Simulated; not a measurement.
**Geometry relaxation of AlAs (part 3 of 3)**

The same run, continued: AlAs (slab, 18 atoms in the cell); DFT PBEsol, scalar-relativistic, plane waves, PAW, no spin polarisation; cutoff 420 eV, 5×4×1 k-mesh, Gaussian smearing of 0.05 eV. The structure derives from an entry of the Crystallography Open Database. It belongs to a series of runs on one base structure; here: (2 1 0) slab, atoms relaxed.

Geometry of the input (Å; fractional positions):
```
5.6746  0.0000  0.0000
-2.8373  6.3444  0.0000
0.0000  0.0000  25.7855
As 0.1000  0.7000  0.2909
Al 0.7000  0.4000  0.3155
As 0.8000  0.1000  0.3401
Al 0.4000  0.8000  0.3647
As 0.5000  0.5000  0.3893
Al 0.1000  0.2000  0.4139
As 0.2000  0.9000  0.4385
Al 0.8000  0.6000  0.4631
As 0.9000  0.3000  0.4877
Al 0.5000  0.0000  0.5123
As 0.6000  0.7000  0.5369
Al 0.2000  0.4000  0.5615
As 0.3000  0.1000  0.5861
Al 0.9000  0.8000  0.6107
As -0.0000  0.5000  0.6353
Al 0.6000  0.2000  0.6599
As 0.7000  0.9000  0.6845
Al 0.3000  0.6000  0.7091
```

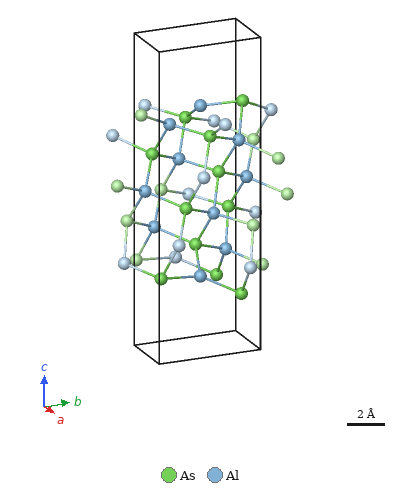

*The geometry at step 9 of the log (ball-and-stick view of the cell of the calculation, with the vacuum cut short, seen slightly off an axis; neighbours outside the cell are drawn fainter).*

### Trajectory as extended XYZ, continued
```
18
Lattice="5.6746 0.0000 0.0000 -2.8373 6.3444 0.0000 0.0000 0.0000 25.7855" Properties=species:S:1:pos:R:3:forces:R:3 step=4 energy=-48039.60576
As   -1.6235    4.6357    7.4715   -0.2981   0.2117   0.1003
Al    3.1952    2.6420    8.4833    0.2555   0.0508   0.2509
As    4.3671    0.4742    8.6284    0.1215  -0.0851  -0.1187
Al   -0.0830    5.0765    9.3373   -0.0274   0.0390  -0.0526
As    1.3467    3.1410   10.0314   -0.0076  -0.0293  -0.0329
Al   -0.0724    1.2134   10.6181   -0.0379  -0.0926   0.0218
As   -1.4451    5.7081   11.3267    0.0102  -0.0003  -0.0333
Al    2.8105    3.8035   11.9244   -0.0805  -0.0209   0.0169
As    4.2259    1.9013   12.5829   -0.0340  -0.0182  -0.0674
Al    2.8060   -0.0009   13.2143   -0.0923   0.0203   0.0629
As    1.3890    4.4434   13.8446   -0.0223   0.0088   0.0027
Al   -0.0420    2.5607   14.4791   -0.0968   0.0513   0.0537
As    1.3268    0.6321   15.1322   -0.0471  -0.0541  -0.0838
Al    2.6866    5.1162   15.8159   -0.0756   0.0790   0.1486
As   -1.5189    3.2054   16.4099    0.0392   0.0366   0.0399
Al    2.9008    1.1592   16.8922   -0.0921   0.0471   0.0266
As    1.5021    5.8258   17.8821    0.0051  -0.0357   0.2128
Al    0.3453    3.6584   17.9950    0.4803  -0.2081  -0.5481
18
Lattice="5.6746 0.0000 0.0000 -2.8373 6.3444 0.0000 0.0000 0.0000 25.7855" Properties=species:S:1:pos:R:3:forces:R:3 step=5 energy=-48039.83196
As   -1.6939    4.6894    7.5029   -0.2600   0.1802   0.1203
Al    3.2445    2.6506    8.5338    0.1244   0.0574   0.1323
As    4.3969    0.4579    8.6067    0.1018  -0.0849  -0.0807
Al   -0.0853    5.0854    9.3260    0.0040   0.0301  -0.0147
As    1.3401    3.1343   10.0279   -0.0168  -0.0269  -0.0335
Al   -0.0766    1.1963   10.6176   -0.0045  -0.0499   0.0652
As   -1.4436    5.7006   11.3253    0.0175  -0.0185  -0.0388
Al    2.7952    3.8023   11.9279   -0.0630  -0.0117   0.0433
As    4.2159    1.8978   12.5755   -0.0266  -0.0121  -0.0815
Al    2.7920   -0.0003   13.2203   -0.0673   0.0126   0.0805
As    1.3835    4.4486   13.8562   -0.0100   0.0018  -0.0014
Al   -0.0582    2.5678   14.4806   -0.0860   0.0115   0.0332
As    1.3138    0.6323   15.1297   -0.0294  -0.0472  -0.1139
Al    2.6706    5.1273   15.8426    0.0035   0.1042   0.1309
As   -1.5246    3.2088   16.4131    0.1155  -0.0150   0.0623
Al    2.8778    1.1670   16.9043   -0.1830   0.1482   0.1109
As    1.4975    5.8397   17.9170   -0.0536  -0.1468   0.1085
Al    0.4713    3.5902   17.8617    0.4334  -0.1327  -0.5223
18
Lattice="5.6746 0.0000 0.0000 -2.8373 6.3444 0.0000 0.0000 0.0000 25.7855" Properties=species:S:1:pos:R:3:forces:R:3 step=6 energy=-48040.02576
As   -1.7618    4.7419    7.5389   -0.2108   0.1557   0.1081
Al    3.2760    2.6584    8.5670    0.0433   0.0738   0.0620
As    4.4223    0.4444    8.5924    0.0892  -0.0900  -0.0392
Al   -0.0851    5.0925    9.3200   -0.0002   0.0200   0.0084
As    1.3342    3.1282   10.0244   -0.0235  -0.0294  -0.0299
Al   -0.0760    1.1823   10.6238    0.0121  -0.0257   0.0709
As   -1.4395    5.6920   11.3250    0.0241  -0.0302  -0.0264
Al    2.7810    3.8014   11.9338   -0.0476  -0.0016   0.0492
As    4.2058    1.8942   12.5645   -0.0234  -0.0071  -0.0750
Al    2.7837   -0.0023   13.2289   -0.0309  -0.0046   0.0762
As    1.3823    4.4501   13.8701    0.0031  -0.0052   0.0029
Al   -0.0741    2.5696   14.4794   -0.0674  -0.0258   0.0000
As    1.3076    0.6339   15.1207   -0.0103  -0.0350  -0.1099
Al    2.6728    5.1387   15.8670    0.0506   0.1151   0.0918
As   -1.5158    3.2053   16.4220    0.1528  -0.0458   0.0891
Al    2.8318    1.1943   16.9372   -0.2203   0.1918   0.1110
As    1.4764    5.8409   17.9311   -0.0729  -0.1999   0.0212
Al    0.5954    3.5304   17.7231    0.3322  -0.0558  -0.4110
18
Lattice="5.6746 0.0000 0.0000 -2.8373 6.3444 0.0000 0.0000 0.0000 25.7855" Properties=species:S:1:pos:R:3:forces:R:3 step=7 energy=-48040.17871
As   -1.8364    4.8038    7.5793   -0.1404   0.1310   0.0629
Al    3.2989    2.6722    8.5924   -0.0138   0.0827   0.0203
As    4.4462    0.4286    8.5862    0.0696  -0.0844   0.0116
Al   -0.0884    5.0979    9.3182   -0.0221   0.0147   0.0197
As    1.3258    3.1210   10.0202   -0.0205  -0.0370  -0.0259
Al   -0.0712    1.1676   10.6361    0.0233  -0.0147   0.0518
As   -1.4330    5.6797   11.3285    0.0291  -0.0344  -0.0034
Al    2.7652    3.8003   11.9412   -0.0375   0.0073   0.0343
As    4.1933    1.8897   12.5488   -0.0205  -0.0081  -0.0499
Al    2.7835   -0.0101   13.2396    0.0098  -0.0243   0.0479
As    1.3856    4.4455   13.8876    0.0152  -0.0117   0.0070
Al   -0.0916    2.5641   14.4727   -0.0569  -0.0378  -0.0212
As    1.3075    0.6367   15.1024    0.0071  -0.0122  -0.0712
Al    2.6926    5.1526   15.8878    0.0851   0.0907   0.0454
As   -1.4908    3.1966   16.4402    0.1416  -0.0348   0.0636
Al    2.7674    1.2396   16.9777   -0.1543   0.1471   0.0468
As    1.4428    5.8310   17.9247   -0.0562  -0.1821  -0.0444
Al    0.7198    3.4795   17.5854    0.1411   0.0073  -0.1937
18
Lattice="5.6746 0.0000 0.0000 -2.8373 6.3444 0.0000 0.0000 0.0000 25.7855" Properties=species:S:1:pos:R:3:forces:R:3 step=8 energy=-48040.25261
As   -1.9649    4.9305    7.6403    0.0018   0.0383  -0.0388
Al    3.3143    2.7251    8.6266   -0.0750   0.1231  -0.0198
As    4.4581    0.4162    8.6070    0.0468  -0.1005   0.0548
Al   -0.1175    5.1085    9.3231   -0.0526   0.0171   0.0113
As    1.2971    3.1113   10.0142   -0.0005  -0.0485  -0.0295
Al   -0.0577    1.1388   10.6641    0.0267   0.0113   0.0313
As   -1.4247    5.6494   11.3511    0.0240  -0.0149   0.0144
Al    2.7369    3.7883   11.9467   -0.0261   0.0144   0.0020
As    4.1703    1.8744   12.5240    0.0030  -0.0116  -0.0196
Al    2.8056   -0.0429   13.2531    0.0378  -0.0273   0.0045
As    1.4051    4.4209   13.9171    0.0147  -0.0031  -0.0182
Al   -0.1134    2.5437   14.4476   -0.0335  -0.0083   0.0040
As    1.3248    0.6444   15.0632   -0.0089   0.0113   0.0073
Al    2.7531    5.1700   15.8996    0.0647   0.0133   0.0308
As   -1.4346    3.1848   16.4560    0.0580   0.0021  -0.0065
Al    2.7062    1.3009   16.9978    0.0694  -0.0482  -0.0320
As    1.4072    5.8067   17.8817   -0.0021  -0.0968  -0.0729
Al    0.8511    3.4252   17.4560   -0.1484   0.1286   0.0771
18
Lattice="5.6746 0.0000 0.0000 -2.8373 6.3444 0.0000 0.0000 0.0000 25.7855" Properties=species:S:1:pos:R:3:forces:R:3 step=9 energy=-48040.06815 accepted=F
As   -2.0632    5.0891    7.5757   -0.1031   0.2223   0.2140
Al    3.2231    2.8923    8.5655    0.2294  -0.3010   0.0425
As    4.4616    0.4026    8.7505   -0.0132   0.0366  -0.1786
Al   -0.2342    5.1490    9.3335    0.1307  -0.0239  -0.1148
As    1.2212    3.1151    9.9432   -0.0394   0.0108   0.1420
Al    0.0325    1.1050   10.7736   -0.1575   0.0009  -0.1379
As   -1.3814    5.5830   11.4495   -0.1301   0.0767  -0.1310
Al    2.6629    3.7739   11.8935    0.1204  -0.0252  -0.0172
As    4.1287    1.8713   12.4993    0.0838  -0.0660   0.0461
Al    2.8917   -0.1001   13.3125   -0.1098   0.0739   0.0065
As    1.4571    4.3483   13.9370   -0.0162   0.0783   0.0238
Al   -0.1513    2.5233   14.4226    0.1646   0.0696  -0.0131
As    1.3443    0.6661   15.0495   -0.0170  -0.2285  -0.0731
Al    2.8383    5.1407   15.9058    0.1407  -0.1087  -0.3175
As   -1.3706    3.1760   16.4584   -0.1243  -0.0579  -0.0020
Al    2.7874    1.2924   16.9230   -0.1186  -0.0176   0.2781
As    1.4260    5.6875   17.7801    0.0112   1.4967   0.4546
Al    0.8429    3.4807   17.4961   -0.0516  -1.2372  -0.2221
18
Lattice="5.6746 0.0000 0.0000 -2.8373 6.3444 0.0000 0.0000 0.0000 25.7855" Properties=species:S:1:pos:R:3:forces:R:3 step=10 energy=-48040.27226
As   -2.0104    5.0157    7.6325   -0.0288   0.0333  -0.0520
Al    3.2954    2.7905    8.6017   -0.0046   0.0036  -0.0008
As    4.4578    0.4127    8.6401    0.0392  -0.0252   0.0126
Al   -0.1513    5.1215    9.3189   -0.0034  -0.0037   0.0287
As    1.2773    3.1085    9.9907   -0.0004  -0.0013  -0.0126
Al   -0.0351    1.1275   10.6870   -0.0118  -0.0050   0.0033
As   -1.4132    5.6316   11.3717    0.0178   0.0056   0.0030
Al    2.7240    3.7777   11.9283    0.0144  -0.0125   0.0128
As    4.1673    1.8650   12.5173   -0.0100   0.0165  -0.0041
Al    2.8334   -0.0669   13.2657   -0.0081  -0.0001   0.0109
As    1.4305    4.3990   13.9211   -0.0212  -0.0089   0.0047
Al   -0.1134    2.5331   14.4407    0.0349  -0.0039  -0.0022
As    1.3344    0.6372   15.0578    0.0050   0.0070  -0.0046
Al    2.7885    5.1516   15.9059   -0.0155  -0.0099  -0.0169
As   -1.4192    3.1645   16.4548   -0.0116   0.0354  -0.0154
Al    2.7126    1.2959   16.9914   -0.0173  -0.0114   0.0011
As    1.4123    5.7980   17.8554   -0.0014  -0.0337   0.0233
Al    0.8263    3.4331   17.4880    0.0228   0.0144   0.0081
18
Lattice="5.6746 0.0000 0.0000 -2.8373 6.3444 0.0000 0.0000 0.0000 25.7855" Properties=species:S:1:pos:R:3:forces:R:3 step=11 energy=-48040.27410
As   -2.0277    5.0386    7.6258    0.0116   0.0170  -0.0214
Al    3.2977    2.8030    8.5948   -0.0031   0.0090  -0.0030
As    4.4685    0.4057    8.6394    0.0075  -0.0162   0.0270
Al   -0.1559    5.1235    9.3168   -0.0127   0.0035   0.0132
As    1.2780    3.1082    9.9853   -0.0103  -0.0073  -0.0008
Al   -0.0310    1.1258   10.6904   -0.0157   0.0054  -0.0040
As   -1.4098    5.6313   11.3756    0.0215  -0.0070  -0.0110
Al    2.7245    3.7767   11.9272    0.0085  -0.0004   0.0073
As    4.1670    1.8652   12.5175   -0.0014  -0.0044  -0.0085
Al    2.8351   -0.0681   13.2703   -0.0077   0.0039   0.0021
As    1.4294    4.3951   13.9209   -0.0053   0.0003  -0.0037
Al   -0.1100    2.5286   14.4408    0.0125   0.0009   0.0037
As    1.3351    0.6336   15.0612    0.0034  -0.0019  -0.0032
Al    2.7854    5.1477   15.9058   -0.0140   0.0020  -0.0001
As   -1.4196    3.1637   16.4522   -0.0037   0.0128  -0.0065
Al    2.7132    1.2932   16.9948   -0.0117  -0.0050   0.0034
As    1.4112    5.7920   17.8626    0.0091  -0.0056  -0.0040
Al    0.8260    3.4323   17.4878    0.0116  -0.0074   0.0093
18
Lattice="5.6746 0.0000 0.0000 -2.8373 6.3444 0.0000 0.0000 0.0000 25.7855" Properties=species:S:1:pos:R:3:forces:R:3 step=12 energy=-48040.27438
As   -2.0272    5.0625    7.6119   -0.0253  -0.0116   0.0364
Al    3.2995    2.8217    8.5870   -0.0084  -0.0024  -0.0018
As    4.4704    0.4017    8.6504    0.0162   0.0123  -0.0220
Al   -0.1612    5.1242    9.3164    0.0020  -0.0048  -0.0052
As    1.2763    3.1068    9.9818    0.0131   0.0105  -0.0098
Al   -0.0292    1.1247   10.6960    0.0076  -0.0058  -0.0036
As   -1.4050    5.6291   11.3760   -0.0096   0.0002   0.0002
Al    2.7259    3.7757   11.9258   -0.0009   0.0036  -0.0004
As    4.1662    1.8633   12.5179    0.0018   0.0015   0.0048
Al    2.8346   -0.0693   13.2727    0.0005  -0.0011   0.0001
As    1.4285    4.3929   13.9184    0.0048  -0.0014  -0.0006
Al   -0.1080    2.5258   14.4417   -0.0036   0.0021   0.0066
As    1.3344    0.6293   15.0625    0.0021   0.0024  -0.0021
Al    2.7820    5.1439   15.9050   -0.0024  -0.0023  -0.0009
As   -1.4196    3.1618   16.4524    0.0010  -0.0019  -0.0027
Al    2.7100    1.2900   16.9986    0.0049   0.0027   0.0003
As    1.4112    5.7865   17.8634    0.0017   0.0037  -0.0060
Al    0.8282    3.4256   17.4913   -0.0056  -0.0076   0.0066
18
Lattice="5.6746 0.0000 0.0000 -2.8373 6.3444 0.0000 0.0000 0.0000 25.7855" Properties=species:S:1:pos:R:3:forces:R:3 step=13 energy=-48040.27468
As   -2.0335    5.0603    7.6202    0.0010  -0.0027  -0.0038
Al    3.2924    2.8168    8.5840    0.0099   0.0077   0.0078
As    4.4717    0.4044    8.6469   -0.0012  -0.0004  -0.0027
Al   -0.1598    5.1269    9.3162   -0.0047  -0.0071  -0.0024
As    1.2762    3.1095    9.9821   -0.0019  -0.0006  -0.0020
Al   -0.0284    1.1266   10.6944   -0.0019   0.0005   0.0012
As   -1.4053    5.6309   11.3753   -0.0005   0.0032   0.0031
Al    2.7274    3.7769   11.9255    0.0014  -0.0024  -0.0019
As    4.1678    1.8645   12.5182    0.0004   0.0009   0.0014
Al    2.8359   -0.0685   13.2719   -0.0015   0.0027  -0.0003
As    1.4297    4.3931   13.9176   -0.0018  -0.0002  -0.0038
Al   -0.1074    2.5269   14.4432    0.0000  -0.0035  -0.0008
As    1.3355    0.6299   15.0618    0.0006   0.0005   0.0024
Al    2.7832    5.1430   15.9028    0.0003  -0.0011   0.0052
As   -1.4185    3.1612   16.4538   -0.0012   0.0031  -0.0032
Al    2.7108    1.2899   16.9987    0.0005  -0.0062   0.0006
As    1.4114    5.7840   17.8597   -0.0001   0.0001   0.0013
Al    0.8280    3.4199   17.4970    0.0008   0.0056  -0.0021
```

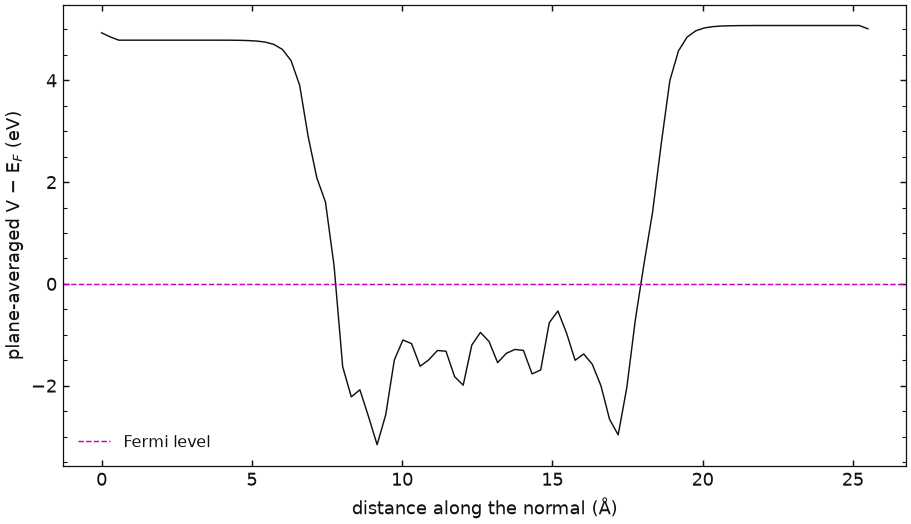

*Plane average of the electrostatic potential energy of an electron across the cell, from the Fermi level.*

The vacuum level lies 5.08 eV above the Fermi level on the upper side and 4.79 eV on the lower.

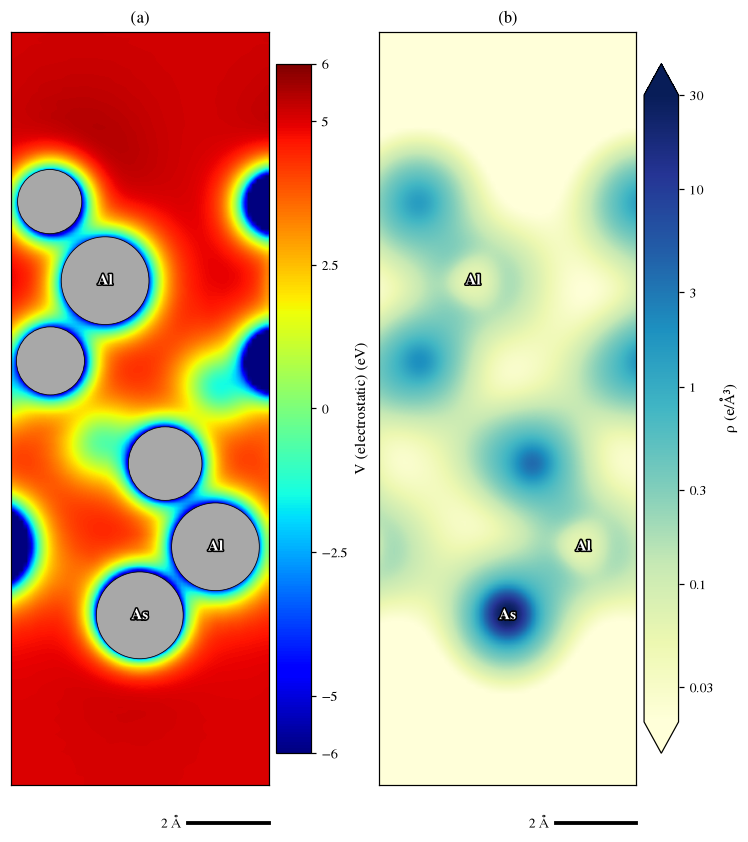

*(a) electrostatic potential energy of an electron; (b) valence pseudo-density on the (010) plane of the calculation cell, a cut from vacuum to vacuum. Grey discs, where drawn, cover atomic cores.*

Atoms in the plane: As and Al. Al–As (2.53 Å): ρ is about 0.43 e/Å³ halfway. The density dies away to nearly zero in the vacuum. The fields are those of the smooth PAW valence density.

The PBEsol relaxation behind this (18 atoms in its input) took 16 min (wall time) on 2 threads of Arm Neoverse V2, with a peak memory of 1.8 GiB. Command: `dft run input.yaml --threads 2 --pin off --max-ram 5120MiB --backend cpu --events-out ev --progress --plain --runs-dir out`. The host was shared with other jobs. The program was a development build.
